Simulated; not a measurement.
**W16CO: single-point calculation (part 2 of 2)**

Continued. System: W16CO (slab, 18 atoms in the cell). Method: DFT PBE+D3(BJ), scalar-relativistic, plane waves, PAW, PAW set soft_1, no spin polarisation; cutoff 420 eV, 5×4×1 k-mesh, Gaussian smearing of 0.1 eV. The structure derives from an entry of the Crystallography Open Database.

Geometry of the input (Å; fractional positions):
```
5.6644  0.0000  0.0000
0.0000  8.0107  0.0000
0.0000  0.0000  23.1293
W  0.2500  0.2500  0.1729
W  0.2500  0.7500  0.1729
W  0.7500  0.2500  0.1729
W  0.7500  0.7500  0.1729
W  0.0000  0.0000  0.2342
W  0.0000  0.5000  0.2342
W  0.5000  0.0000  0.2342
W  0.5000  0.5000  0.2342
W  0.2500  0.2500  0.2959
W  0.2500  0.7500  0.2959
W  0.7500  0.2500  0.2959
W  0.7500  0.7500  0.2959
W  0.0000  0.0000  0.3450
W  0.0000  0.5000  0.3450
W  0.5000  0.0000  0.3450
W  0.5000  0.5000  0.3450
O  0.0000  0.1000  0.4790
C  0.0000  0.1000  0.5287
```

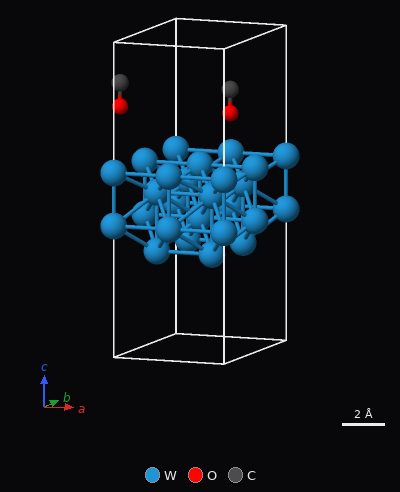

*The structure (ball-and-stick view of the cell of the calculation, with the vacuum cut short, seen slightly off an axis). An atom can appear more than once, as a periodic image.*

## The program's output, continued
```
SCF iter   1: F=—  HF=-166989.370106 eV  |F-HF|=—  |Δ(HF+E_count)|=         —  Δρ=4.75e-2  dr2=1.47e2  ethr=3.10e-3  p=-0.000 e·Å  D=-9.99e-9 V/Å  ΔV_dip=0.00 eV  dr2_dipole=6.49e0  V_vac-E_F(+/−)=7.01/7.01 eV  ⟨swp⟩=9.2  Hψ=6344  notcnv=0
efield: sawtooth ramp at fractional position 0.8308 (placed from the atoms, in the widest stretch of the axis that holds none; the zero of the levels goes with the place), width 0.0400; the density the first Hamiltonian is built on has a dipole p = -0.000 e·Å; the dipole correction subtracts the counter field D = -9.99e-9 V/Å, which shifts the + side's vacuum level by +0.00 eV against the − side's; the planar-averaged density in the ramp window peaks in size at 2.2e-7 e/Å³
preconditioner: auto → LDOS  [metal: Δε(μ)=0.053 eV  Ē_g=4.907 eV  σ=0.100 eV  W_gap=0.29  n_scr=172 (ndim 8)  ℏωp=11.7 eV  f_vac=0.618  D(μ)=9.13/eV (n_scr^D=32)  β→1.0]
SCF iter   2: F=—  HF=-167034.816935 eV  |F-HF|=—  |Δ(HF+E_count)|=    4.54e1  Δρ=9.37e-2  dr2=1.30e3  ethr=3.10e-3  p=-0.852 e·Å  D=-1.47e-1 V/Å  ΔV_dip=3.40 eV  dr2_dipole=2.50e2  V_vac-E_F(+/−)=1.71/-1.69 eV  ⟨swp⟩=14.6  Hψ=8585  notcnv=0  defer=122  recentre
SCF iter   3: F=—  HF=-166976.952359 eV  |F-HF|=—  |Δ(HF+E_count)|=    5.79e1  Δρ=2.29e-2  dr2=3.83e1  ethr=3.10e-3  p=-0.110 e·Å  D=-1.90e-2 V/Å  ΔV_dip=0.44 eV  dr2_dipole=1.87e0  V_vac-E_F(+/−)=6.15/5.74 eV  ⟨swp⟩=8.2  Hψ=5141  notcnv=0  defer=122
SCF iter   4: F=—  HF=-166973.588177 eV  |F-HF|=—  |Δ(HF+E_count)|=    3.36e0  Δρ=7.14e-3  dr2=2.59e0  ethr=3.10e-3  p=0.227 e·Å  D=3.92e-2 V/Å  ΔV_dip=-0.91 eV  dr2_dipole=4.16e-1  V_vac-E_F(+/−)=4.53/5.43 eV  ⟨swp⟩=6.1  Hψ=2763  notcnv=0  defer=125
SCF iter   5: F=—  HF=-166973.470282 eV  |F-HF|=—  |Δ(HF+E_count)|=   1.18e-1  Δρ=3.97e-3  dr2=1.06e0  ethr=1.10e-3  p=-0.082 e·Å  D=-1.41e-2 V/Å  ΔV_dip=0.33 eV  dr2_dipole=1.84e-1  V_vac-E_F(+/−)=4.23/3.91 eV  ⟨swp⟩=2.1  Hψ=1758  notcnv=0  defer=127
SCF iter   6: F=—  HF=-166973.475260 eV  |F-HF|=—  |Δ(HF+E_count)|=   4.98e-3  Δρ=3.90e-3  dr2=1.75e-1  ethr=4.55e-4  p=-0.253 e·Å  D=-4.36e-2 V/Å  ΔV_dip=1.01 eV  dr2_dipole=3.18e-2  V_vac-E_F(+/−)=4.26/3.26 eV  ⟨swp⟩=3.0  Hψ=1684  notcnv=0  defer=127
SCF iter   7: F=—  HF=-166973.439795 eV  |F-HF|=—  |Δ(HF+E_count)|=   3.55e-2  Δρ=1.37e-3  dr2=3.69e-2  ethr=7.47e-5  p=-0.181 e·Å  D=-3.12e-2 V/Å  ΔV_dip=0.72 eV  dr2_dipole=5.02e-3  V_vac-E_F(+/−)=4.15/3.43 eV  ⟨swp⟩=3.0  Hψ=1638  notcnv=0  defer=127
SCF iter   8: F=—  HF=-166973.432276 eV  |F-HF|=—  |Δ(HF+E_count)|=   7.52e-3  Δρ=5.87e-4  dr2=1.54e-2  ethr=1.58e-5  p=-0.132 e·Å  D=-2.27e-2 V/Å  ΔV_dip=0.53 eV  dr2_dipole=4.96e-3  V_vac-E_F(+/−)=4.19/3.67 eV  ⟨swp⟩=3.0  Hψ=1683  notcnv=0  defer=127
SCF iter   9: F=—  HF=-166973.431137 eV  |F-HF|=—  |Δ(HF+E_count)|=   1.14e-3  Δρ=2.03e-4  dr2=1.37e-3  ethr=6.56e-6  p=-0.013 e·Å  D=-2.16e-3 V/Å  ΔV_dip=0.05 eV  dr2_dipole=2.06e-4  V_vac-E_F(+/−)=4.25/4.20 eV  ⟨swp⟩=3.2  Hψ=1710  notcnv=0  defer=127
SCF iter  10: F=—  HF=-166973.431534 eV  |F-HF|=—  |Δ(HF+E_count)|=   3.96e-4  Δρ=9.30e-5  dr2=3.44e-4  ethr=5.88e-7  p=-0.028 e·Å  D=-4.76e-3 V/Å  ΔV_dip=0.11 eV  dr2_dipole=5.89e-5  V_vac-E_F(+/−)=4.24/4.13 eV  ⟨swp⟩=2.4  Hψ=1636  notcnv=0  defer=127
SCF iter  11: F=—  HF=-166973.431643 eV  |F-HF|=—  |Δ(HF+E_count)|=   1.09e-4  Δρ=3.23e-5  dr2=1.27e-5  ethr=1.47e-7  p=-0.030 e·Å  D=-5.11e-3 V/Å  ΔV_dip=0.12 eV  dr2_dipole=3.69e-6  V_vac-E_F(+/−)=4.23/4.11 eV  ⟨swp⟩=2.3  Hψ=1597  notcnv=0  defer=127
SCF iter  12: F=—  HF=-166973.431647 eV  |F-HF|=—  |Δ(HF+E_count)|=   4.27e-6  Δρ=1.18e-5  dr2=1.82e-6  ethr=5.44e-9  p=-0.031 e·Å  D=-5.26e-3 V/Å  ΔV_dip=0.12 eV  dr2_dipole=2.58e-7  V_vac-E_F(+/−)=4.23/4.11 eV  ⟨swp⟩=3.9  Hψ=2418  notcnv=0  defer=127
SCF iter  13: F=—  HF=-166973.431649 eV  |F-HF|=—  |Δ(HF+E_count)|=   1.94e-6  Δρ=3.70e-6  dr2=2.01e-7  ethr=7.80e-10  p=-0.031 e·Å  D=-5.34e-3 V/Å  ΔV_dip=0.12 eV  dr2_dipole=3.03e-9  V_vac-E_F(+/−)=4.23/4.11 eV  ⟨swp⟩=2.6  Hψ=1972  notcnv=0  defer=127
SCF iter  14: F=-166973.431650 eV  HF=-166973.431649 eV  |F-HF|=1.14e-7  |Δ(HF+E_count)|=   5.96e-7  Δρ=1.50e-6  dr2=3.67e-8  ethr=4.27e-11  p=-0.031 e·Å  D=-5.35e-3 V/Å  ΔV_dip=0.12 eV  dr2_dipole=9.37e-11  V_vac-E_F(+/−)=4.23/4.11 eV  ⟨swp⟩=28.4  Hψ=12906  notcnv=0
SCF 1 converged in 14 iterations: F = -166973.431650 eV  dr2 = 3.67e-8
  greatest PAW one-centre occupation: 0.999 electrons in one spin orbital (limit 2), on the W atom at site 6 (counted from 0), in its partial waves of l = 0
WARN: The output density's exchange-correlation potential varies sharply where the density is thin. Do not read a vacuum level from v_tot or v_xc, or from such a field of the output density. On a cell that repeats whose density bears no net charge and no dipole along the vacuum's axis use v_es (v_loc + v_h of the components); under efield.dipole_correction with no amplitude use v_es + v_field, which holds any external_charges[].barrier, or the levels of the report's work_function block, which leave it out; under a non-zero efield.amplitude the vacuum is tilted and has no level; on a cell that repeats and bears such a dipole with no correction it is tilted too, and efield.dipole_correction with no amplitude gives each side of its ramp a level where efield: is served; in a cell that repeats whose density bears a net charge (total_charge, or a fill off its count) it is curved and has none; of a slab under crystal.periodic whose density bears no net charge use v_es, which has a level on each side, short of where the two are joined; of another it falls or rises all the way out and has none; of a slab beside external_charges read slab_vacuum_level instead, which it has where they leave it neutral. The grid or the basis barely resolves most such structure, and the values can differ between equally converged runs; as a rule a tighter scf.convergence.dr2_threshold does not remove it. Where the density itself ripples (under the LDA too) a higher basis.ecutwfc lessens it. The files hold the spikes' plane waves up to the density's cutoff. Files: v_tot_of_output_density and the like, and their columns of v_z.tsv (output.write_potential); v_xc_of_output_density and the like, and their columns of v_comp_z.tsv (output.write_potential_components). Measured: with its Gaussian average of σ = 0.25 Å subtracted twice, the exchange-correlation potential is over 0.1 eV at 1733 of the grid points where the equally averaged density (valence and model cores) is under 1e-3 e/Å³, and 1.55 eV at the most among them, at an averaged density of 5.2e-4 e/Å³. The input density's (outcome.potential() and, of a run that writes arrays, v_tot and v_xc) is over 0.1 eV, so measured, at 1784 points of its own thin density, 1.55 eV at the most. See output.write_potential in the manual, Limitations
SCF converged after 14 iterations
Free energy (F): -166973.431650 eV
Harris-Foulkes:  -166973.431649 eV  (|F-HF|=1.14e-7)
Internal energy: -166973.326509 eV  (E = F + TS)
E sigma→0 (E₀):  -166973.379079 eV
Entropy (-TS):   -0.105141 eV (-5.841 meV/atom)
Fermi energy:    2.468960 eV
Dipole field:    D = -0.005355 V/Å  (p = -0.031057 e·Å, saw-weighted, corrected)
Work function:   Φ+ = 4.2315 eV   Φ− = 4.1076 eV
Levels:          The Fermi level and band energies are counted from a zero that moves with the ramp; work functions are not
--- Per-component energies (eV) ---
  E_band       = -5766.733155
  E_kinetic    = 6972.798955
  E_local      = -237087.636110  (includes V_loc(G=0)·N_el)
  E_nonlocal   = -314.884097
  E_hartree    = 115564.398062
  E_xc         = -4372.365827
  E_vxc        = -3810.724920  (∫ρ·V_xc dr)
  E_paw        = -137508.950735  (= ΣΔE_a)
  E_vpaw       = -2652.829841  (= ΣTr[D̂ρ^β])
  E_aug_tail   = 0.003218  (compensation charges beyond the density's cutoff)
  E_efield     = 0.000083  (sawtooth field / dipole correction)
  E_vefield    = -2.281174  (∫n·V_field dr)
  E_ewald      = 89779.681879
  E_disp       = -6.371937  (pairwise vdW)
  E_smearing   = -0.105141  (= −TS)
  E_closure    = 0.000000  (closes the sum)
  Σ components = -166973.431650   (vs F -166973.431650, Δ=0.00e0)
--- Forces (eV/Å), atoms counted from 1 ---
  atom   1  W      0.00456377     0.00367554     1.99629437
  atom   2  W      0.00022701    -0.00098651     1.98792038
  atom   3  W     -0.00456377     0.00367554     1.99629437
  atom   4  W     -0.00022701    -0.00098651     1.98792038
  atom   5  W      0.00000000     0.00604774    -2.09436492
  atom   6  W      0.00000000    -0.00282712    -2.02935249
  atom   7  W      0.00000000     0.00264065    -2.02990451
  atom   8  W      0.00000000     0.00897631    -2.05761790
  atom   9  W      0.02036076     0.01491362     0.05861818
  atom  10  W      0.00897299     0.02649172     0.08541683
  atom  11  W     -0.02036076     0.01491362     0.05861818
  atom  12  W     -0.00897299     0.02649172     0.08541683
  atom  13  W      0.00000000    -0.06652437     0.06395263
  atom  14  W      0.00000000     0.00254383    -0.04052516
  atom  15  W      0.00000000    -0.01349939    -0.07683457
  atom  16  W      0.00000000    -0.02824134    -0.00915746
  atom  17  O      0.00000000     0.00227186     1.44421236
  atom  18  C      0.00000000     0.00042713    -1.42705721
  max |Σ_I F_I| component: 1.50e-4 eV/Å
--- Band table (eV; the first three rows and the last of 9) ---
  k-point 0: bands = ["-71.3447", "-71.3370", "-71.2993", "-71.2991", "-71.1637", "-71.1411", "-71.1034", "-71.0994", "-71.0660", "-71.0412", "-71.0200", "-71.0036", "-70.9999", "-70.9819", "-70.9784", "-70.9637", "-36.0737", "-36.0462", "-36.0106", "-35.9923", "-35.9439", "-35.9383", "-35.9218", "-35.8376", "-35.7708", "-35.7445", "-35.7405", "-35.7248", "-35.7027", "-35.6794", "-35.6495", "-35.6361", "-35.6003", "-35.5551", "-35.4784", "-35.4507", "-35.3399", "-35.3342", "-35.3306", "-35.3295", "-35.2707", "-35.2546", "-35.2229", "-35.1941", "-35.1880", "-35.1715", "-35.1563", "-35.1041", "-35.0900", "-35.0792", "-35.0544", "-35.0371", "-34.9521", "-34.9429", "-34.9414", "-34.9408", "-34.9269", "-34.9232", "-34.9190", "-34.9118", "-34.8957", "-34.8702", "-34.7426", "-34.7274", "-22.6151", "-7.8548", "-5.6429", "-5.2491", "-5.2413", "-3.2895", "-3.2579", "-3.0474", "-2.8357", "-2.6596", "-2.6329", "-2.4688", "-2.3589", "-2.3569", "-2.3082", "-2.2834", "-1.8628", "-1.5790", "-1.3124", "-1.1567", "-1.0866", "-0.5540", "-0.5211", "-0.4096", "-0.1789", "-0.1320", "-0.1198", "-0.0316", "0.0969", "0.1513", "0.3746", "0.4580", "0.4726", "0.4817", "0.6842", "0.9417", "1.0893", "1.0960", "1.2581", "1.5519", "1.5903", "1.5906", "1.7870", "1.8110", "1.8528", "1.8852", "2.0028", "2.0356", "2.2127", "2.3316", "2.3464", "2.3624", "2.5061", "2.6214", "2.6608", "2.7643", "3.3639", "3.3852", "3.5359", "3.6603", "3.6718", "3.7972", "3.9534", "3.9709", "4.0059", "4.0248", "4.0440", "4.1361", "4.2092", "4.3190", "4.3275", "4.5413", "4.6709", "4.6905", "4.9229", "4.9436", "4.9896"]
  k-point 1: bands = ["-71.3436", "-71.3382", "-71.2993", "-71.2991", "-71.1606", "-71.1444", "-71.1034", "-71.0995", "-71.0650", "-71.0514", "-71.0069", "-71.0021", "-70.9999", "-70.9819", "-70.9784", "-70.9691", "-36.0581", "-36.0182", "-35.9923", "-35.9829", "-35.9678", "-35.9212", "-35.9209", "-35.8292", "-35.8228", "-35.7806", "-35.7670", "-35.7514", "-35.7502", "-35.6518", "-35.6474", "-35.6074", "-35.5625", "-35.5306", "-35.5141", "-35.4421", "-35.4144", "-35.3486", "-35.3352", "-35.2902", "-35.2583", "-35.2395", "-35.1825", "-35.1789", "-35.1714", "-35.1436", "-35.1399", "-35.1365", "-35.0965", "-35.0587", "-35.0527", "-35.0426", "-34.9774", "-34.9527", "-34.9481", "-34.9380", "-34.9280", "-34.9268", "-34.9210", "-34.9102", "-34.8714", "-34.8534", "-34.7593", "-34.7544", "-22.6152", "-7.8547", "-5.4373", "-5.2488", "-5.2413", "-4.0328", "-3.0044", "-2.9635", "-2.7057", "-2.6351", "-2.5942", "-2.3228", "-2.3199", "-2.3166", "-2.2355", "-2.1614", "-1.8850", "-1.5702", "-1.3855", "-1.3831", "-1.1981", "-1.0101", "-0.6310", "-0.5770", "-0.5056", "-0.3266", "-0.2847", "0.0466", "0.2135", "0.2226", "0.2752", "0.5565", "0.7806", "0.9654", "0.9889", "1.0816", "1.0947", "1.1476", "1.1770", "1.2966", "1.5433", "1.7027", "1.8366", "1.8852", "1.8920", "1.9245", "1.9507", "2.3117", "2.3238", "2.3783", "2.6291", "2.6561", "2.7337", "2.7838", "2.8262", "2.8838", "3.0146", "3.3141", "3.3210", "3.4655", "3.4989", "3.6317", "3.8004", "3.8286", "3.9070", "4.1214", "4.1413", "4.1619", "4.2625", "4.3528", "4.3599", "4.4055", "4.5126", "4.5948", "4.7654", "4.7821", "4.9454"]
  k-point 2: bands = ["-71.3410", "-71.3408", "-71.2993", "-71.2991", "-71.1538", "-71.1513", "-71.1034", "-71.0995", "-71.0614", "-71.0605", "-71.0045", "-71.0000", "-70.9852", "-70.9827", "-70.9819", "-70.9784", "-36.0175", "-36.0150", "-35.9709", "-35.9684", "-35.9545", "-35.9518", "-35.8759", "-35.8743", "-35.8377", "-35.8367", "-35.7941", "-35.7939", "-35.7201", "-35.7188", "-35.5598", "-35.5590", "-35.5507", "-35.5484", "-35.5182", "-35.5167", "-35.3792", "-35.3776", "-35.3241", "-35.3232", "-35.2142", "-35.2114", "-35.1985", "-35.1966", "-35.1482", "-35.1467", "-35.0995", "-35.0986", "-35.0763", "-35.0762", "-35.0315", "-35.0287", "-35.0043", "-35.0027", "-34.9668", "-34.9644", "-34.9280", "-34.9250", "-34.9019", "-34.8989", "-34.8170", "-34.8151", "-34.8068", "-34.8051", "-22.6152", "-7.8546", "-5.2498", "-5.2413", "-4.8576", "-4.8540", "-2.9445", "-2.9402", "-2.6353", "-2.4316", "-2.4237", "-2.4088", "-2.4075", "-2.1574", "-2.1543", "-1.8044", "-1.7997", "-1.6637", "-1.6627", "-1.6258", "-1.6246", "-0.9566", "-0.9554", "-0.6161", "-0.6142", "-0.5322", "-0.5319", "0.1831", "0.1989", "0.6199", "0.6334", "0.6593", "0.6602", "0.7203", "0.7221", "0.9936", "0.9942", "1.3693", "1.3744", "1.5649", "1.5657", "1.8826", "1.8841", "1.9650", "1.9687", "2.1475", "2.1528", "2.4868", "2.4871", "2.5794", "2.5805", "2.7846", "2.7870", "2.9720", "2.9894", "3.0564", "3.0801", "3.3609", "3.3611", "3.3901", "3.3912", "3.4039", "3.4163", "3.4739", "3.5460", "3.7178", "3.7651", "4.2245", "4.2730", "4.2971", "4.3604", "4.6018", "4.6021", "4.7177", "4.7276", "4.9096", "4.9710"]
  k-point 8: bands = ["-71.3266", "-71.3264", "-71.3137", "-71.3135", "-71.1365", "-71.1339", "-71.1207", "-71.1168", "-71.0451", "-71.0434", "-71.0278", "-71.0259", "-70.9817", "-70.9784", "-70.9774", "-70.9751", "-35.9421", "-35.9395", "-35.8908", "-35.8881", "-35.8519", "-35.8512", "-35.8172", "-35.8155", "-35.7805", "-35.7799", "-35.7547", "-35.7533", "-35.5978", "-35.5972", "-35.5632", "-35.5626", "-35.5460", "-35.5455", "-35.4625", "-35.4622", "-35.3927", "-35.3921", "-35.3661", "-35.3653", "-35.3610", "-35.3599", "-35.2846", "-35.2829", "-35.2189", "-35.2182", "-35.1647", "-35.1632", "-35.1282", "-35.1279", "-35.1164", "-35.1151", "-35.0345", "-35.0337", "-35.0239", "-35.0229", "-34.9144", "-34.9122", "-34.8972", "-34.8956", "-34.8464", "-34.8451", "-34.7855", "-34.7845", "-22.6151", "-7.8530", "-5.2524", "-5.2481", "-3.8763", "-3.8738", "-3.0850", "-3.0841", "-2.6225", "-1.9559", "-1.9517", "-1.6765", "-1.6754", "-1.3173", "-1.3166", "-1.2621", "-1.2581", "-1.0919", "-1.0848", "-1.0435", "-1.0430", "-0.4822", "-0.4793", "-0.3172", "-0.3145", "-0.1740", "-0.1736", "-0.1701", "-0.1653", "-0.0015", "-0.0003", "0.1144", "0.1150", "0.7480", "0.7485", "0.7846", "0.7859", "1.0418", "1.0433", "1.2347", "1.2351", "1.3892", "1.3923", "1.5488", "1.5502", "1.7830", "1.7831", "1.8667", "1.8707", "1.9073", "1.9088", "2.1211", "2.1489", "2.4233", "2.4255", "2.4267", "2.4443", "2.9645", "2.9704", "3.1737", "3.1781", "3.1807", "3.1901", "3.5356", "3.5398", "3.6869", "3.6903", "3.9374", "3.9453", "4.0408", "4.0582", "4.1984", "4.2491", "4.7715", "4.7726", "4.8687", "4.9424"]
```

## Summary

| quantity | value |
| --- | --- |
| outcome | converged |
| electrons treated | 234 |
| free energy | −166973.4316 eV |
| work function, top face | 4.23 eV |
| work function, bottom face | 4.11 eV |
| Fermi energy | 2.469 eV |
| gap on the k-point mesh | none (metallic) |
| work function (upper face) | 4.23 eV |
| largest force (length of the vector) | 2.094 eV/Å |
| hardware | 4 threads of Intel Xeon (Granite Rapids), 32 GiB of memory available, shared host |
| wall time | 35 s (CPU time 2.3 min) |
| peak memory | 3.2 GiB |

Notes on the run: the exchange-correlation potential is rough where the density is thin. Spin–orbit coupling is left out, which matters for W.
